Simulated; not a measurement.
# Energy of Au along a strain of the cell

System: Au (2 atoms in the cell).
Method: DFT PBEsol, scalar-relativistic, plane waves, PAW, no spin polarisation.

The 6 runs differ only in the geometry, by a strain of the cell at fixed fractional positions. Against run 4, the strain is εxx = −0.05 η, εxy = η and εyy = −0.05 η. The structure derives from an entry of the Crystallography Open Database.

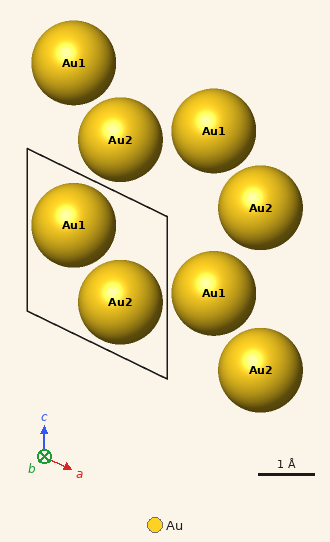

Figure 1. The structure of run 4 (spheres-only view of the cell of the calculation, set on other vectors, repeated 2 × 1 × 2, along the b axis; atoms are numbered from 1 in the order of the input). An atom can appear more than once, as a periodic image.

**Input of run 4**
```yaml
crystal:
  lattice:
    - [2.8999984104, 0.1358649255, 0.0]
    - [-1.3323367282, 2.4435398316, 0.0]
    - [0.0, 0.0, 4.88]
  atoms:
    - { symbol: Au, position: [0.3333333333, 0.6666666667, 0.75] }
    - { symbol: Au, position: [0.6666666667, 0.3333333333, 0.25] }
basis:
  ecutwfc: 420
kpoints:
  mp_grid: { grid: [18, 18, 10] }
hamiltonian:
  xc: pbesol
scf:
  occupations: { method: gaussian, width: 0.15 }
output:
  forces: true
  stress: true
  eigenvalues: true
```

Command:
```bash
dft run input.yaml --threads 1 --pin off --max-ram 2560MiB --backend cpu --events-out ev --progress --plain --runs-dir out
```

Lattice vectors (Å) and fractional positions of run 4:
```
   2.899998    0.135865    0.000000
  -1.332337    2.443540    0.000000
   0.000000    0.000000    4.880000
Au  0.333333  0.666667  0.750000
Au  0.666667  0.333333  0.250000
```

Run 2 differs from it as follows:
```diff
-    - [2.8999984104, 0.1358649255, 0.0]
-    - [-1.3323367282, 2.4435398316, 0.0]
+    - [2.8999984104, -0.1087499404, 0.0]
+    - [-1.5441794163, 2.5658472646, 0.0]
```

**Results, with one run withheld**

```tsv
run	strain parameter η (%)	free energy per atom, from the lowest run given (meV)	pressure (GPa)
1	−12.2118	32.34	−3.32
2	−8.4536	?	?
3	−3.7582	0.00	−6.38
4	0.0000	8.19	−5.31
5	0.9421	14.32	−4.76
6	1.8791	22.28	−4.09
```

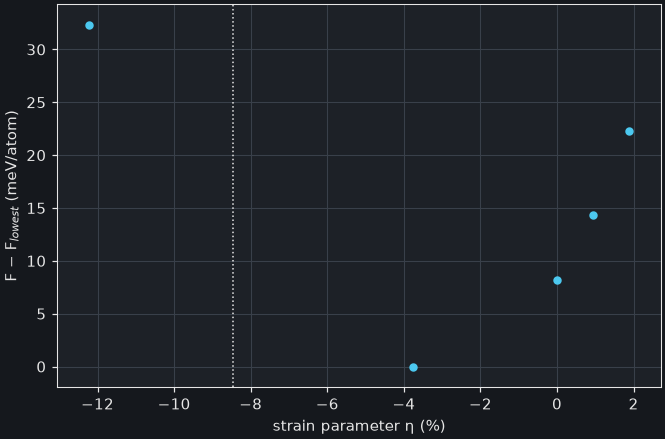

Figure 2. Free energy per atom of the runs given; the dotted line marks run 2.

Fit the runs given and predict run 2.

A cubic polynomial in the coordinate, fitted to the 5 runs given, misses them by at most 0.02 meV per atom. With x = η + 2.6298, it reads F = 0.093374 + 0.8898 x + 0.75027 x² + 0.031955 x³ (meV per atom). At run 2 it gives 14.05 meV per atom, and the run itself gives 3.84. The fit has its minimum at η = −3.2471 %. The fit misses that run by 10.21 meV per atom.

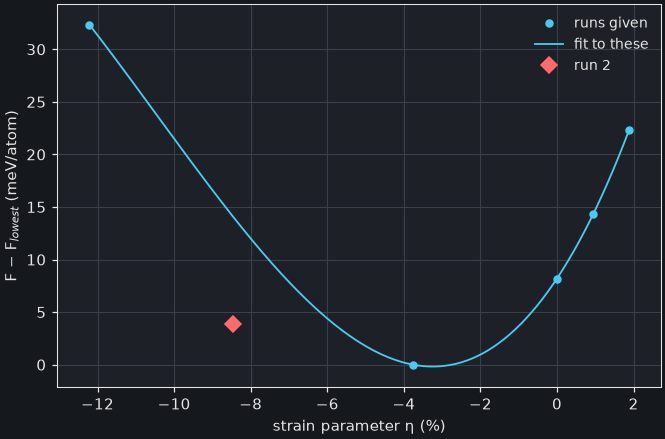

Figure 3. The fit and the withheld run.

**Output, shortened to warnings, some set-up lines, iterations and results (run 2)**
```
Basis set: ecut = 420 eV, 689 PW (Γ), exchange–correlation on 40×48×72 points (8 copies of the dense FFT grid, shifted against one another)
Symmetry: 4 space group operations
k-points: 984 of 3240
Initial density: superposition of atomic densities (neutral atoms: chi_scale 0, normalization atom), corrected by the library's trained network
[...]
SCF iter   1: F=—  HF=-26014.148393 eV  |F-HF|=—  |Δ(HF+E_count)|=         —  Δρ=6.65e-3  dr2=1.48e-2  ethr=1.77e-3  ⟨swp⟩=4.3  Hψ=82926  notcnv=0
SCF iter   2: F=—  HF=-26014.145757 eV  |F-HF|=—  |Δ(HF+E_count)|=   2.64e-3  Δρ=2.88e-3  dr2=2.50e-3  ethr=3.89e-5  ⟨swp⟩=2.0  Hψ=41315  notcnv=0
SCF iter   3: F=—  HF=-26014.145095 eV  |F-HF|=—  |Δ(HF+E_count)|=   6.62e-4  Δρ=6.81e-4  dr2=8.41e-5  ethr=6.57e-6  ⟨swp⟩=2.0  Hψ=30496  notcnv=0
SCF iter   4: F=—  HF=-26014.145114 eV  |F-HF|=—  |Δ(HF+E_count)|=   1.88e-5  Δρ=1.17e-4  dr2=2.48e-6  ethr=2.21e-7  ⟨swp⟩=2.3  Hψ=37408  notcnv=0
SCF iter   5: F=—  HF=-26014.145114 eV  |F-HF|=—  |Δ(HF+E_count)|=   5.58e-7  Δρ=2.57e-5  dr2=2.70e-7  ethr=6.52e-9  ⟨swp⟩=2.5  Hψ=39723  notcnv=0
SCF iter   6: F=-26014.145114 eV  HF=-26014.145114 eV  |F-HF|=1.03e-9  |Δ(HF+E_count)|=   2.91e-8  Δρ=5.00e-6  dr2=8.53e-9  ethr=2.63e-10  ⟨swp⟩=4.6  Hψ=78534  notcnv=0
SCF 1 converged in 6 iterations: F = -26014.145114 eV  dr2 = 8.53e-9
SCF converged after 6 iterations
Free energy (F): -26014.145114 eV
Harris-Foulkes:  -26014.145114 eV  (|F-HF|=1.03e-9)
Internal energy: -26014.138323 eV  (E = F + TS)
E sigma→0 (E₀):  -26014.141719 eV
Entropy (-TS):   -0.006791 eV (-3.396 meV/atom)
Fermi energy:    19.308258 eV
--- Per-component energies (eV) ---
  E_band       = -456.332137
  E_kinetic    = 1207.755480
  E_local      = -3538.626583  (includes V_loc(G=0)·N_el)
  E_nonlocal   = 155.417442
  E_hartree    = 1497.256170
  E_xc         = -452.328787
  E_vxc        = -548.094255  (∫ρ·V_xc dr)
  E_paw        = -19131.464115  (= ΣΔE_a)
  E_vpaw       = -727.298342  (= ΣTr[D̂ρ^β])
  E_aug_tail   = 0.002737  (compensation charges beyond the density's cutoff)
  E_ewald      = -5752.769626
  E_core_change = 0.618958  (= ΣΔE_core)
  E_smearing   = -0.006791  (= −TS)
  E_closure    = 0.000000  (closes the sum)
  Σ components = -26014.145114   (vs F -26014.145114, Δ=0.00e0)
--- Forces (eV/Å), atoms counted from 1 ---
  atom   1  Au     0.03025453     0.00371178     0.00000000
  atom   2  Au    -0.03025453    -0.00371178     0.00000000
  max |Σ_I F_I| component: 0.00e0 eV/Å
--- Stress (GPa, compression-positive) ---
       -6.058400       1.889759      -0.000000
        1.889759      -4.986903      -0.000000
       -0.000000      -0.000000      -6.217016
  P = ⅓ Tr σ = -5.7541 GPa (-57.541 kbar)
```

Notes: Spin–orbit coupling is left out, which matters for Au.

Timing: 6 timed runs behind this (PBEsol single point; inputs of 2 atoms) took 53 to 57 s of wall time each (median 57 s), on one thread of Intel Xeon at 2.5 GHz (Skylake/Cascade Lake). The hosts were shared, so the times are rough. The program was a development build.
